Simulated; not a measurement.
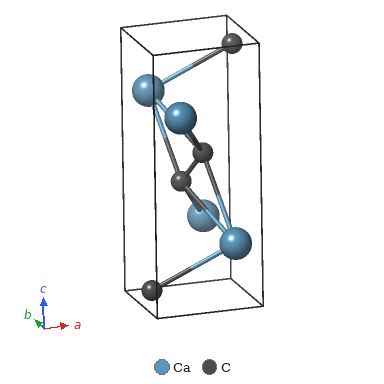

System: CaC₂, space group Immm (No. 71). The picture shows the cell.

Input of the run:
```
crystal:
  lattice:
    - [3.7306635829, 0.0427314978, -0.109373903]
    - [1.8186916965, 3.5952149461, -0.1606608344]
    - [0.2043324923, 0.8012564349, 7.103813374]
  atoms:
    - { symbol: Ca, position: [0.250015324, 1.0000030081, 0.7499935464] }
    - { symbol: Ca, position: [0.749984676, -3.0081e-06, 0.2500064536] }
    - { symbol: C, position: [0.0653528624, 0.3703524, 0.0648165162] }
    - { symbol: C, position: [0.9346471376, 0.6296476, 0.9351834838] }
    - { symbol: C, position: [0.4345949336, 0.6296357961, 0.4351778714] }
    - { symbol: C, position: [0.5654050664, 0.3703642039, 0.5648221286] }
kpoints:
  mp_grid: { grid: [6, 6, 4] }
hamiltonian:
  xc: pbesol
scf:
  occupations: { method: fixed }
phonons:
  method: dfpt
  dielectric: true
  qpoints: [[0, 0, 0]]
  rigid_motions: translations
```

Command:
```bash
dft run input.yaml --threads 4 --pin off --max-ram 5529MiB --backend cpu --events-out ev --progress --plain --runs-dir out
```

How it was computed, with an electronic-structure code: Born effective charges by linear response at the zone centre, in units of the proton charge, Cartesian axes of the given cell; DFT, PBEsol, plane waves, PAW. Level: PBEsol, no spin polarisation.

periodic directions 3; potentials PAW; wave cutoff 420 eV; k mesh 6×6×4.

What does the calculation give for the mean Born effective charge of each atom? The cases: Ca 1; Ca 2; C 1; C 2; C 3; C 4.

Ca 1 and Ca 2 share the largest size, 2.34 e, and the charges add up to 0.00 e. Ca 1 and Ca 2 are equally anisotropic; for Ca 1: its diagonal components run from 2.22 to 2.41 e.

```csv
atom,mean Born effective charge (e),Born charge xx (e),Born charge zz (e)
Ca 1,2.34,2.218,2.391
Ca 2,2.34,2.218,2.391
C 1,-1.17,-1.109,-1.196
C 2,-1.17,-1.109,-1.196
C 3,-1.17,-1.109,-1.196
C 4,-1.17,-1.109,-1.196
```

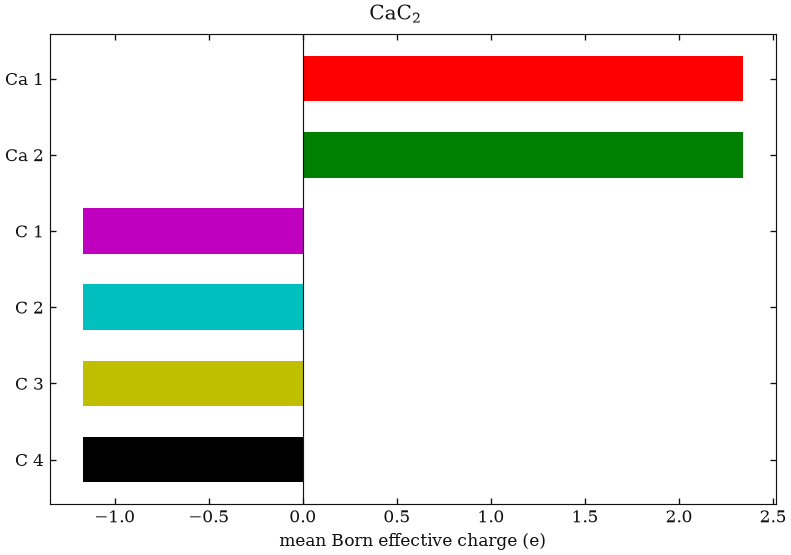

Time and hardware: the PBEsol phonon run behind this took 81 s on 4 threads of Arm Neoverse V1, with a peak memory of 1 GiB. The host was shared, so the time is rough. The program was a development build.
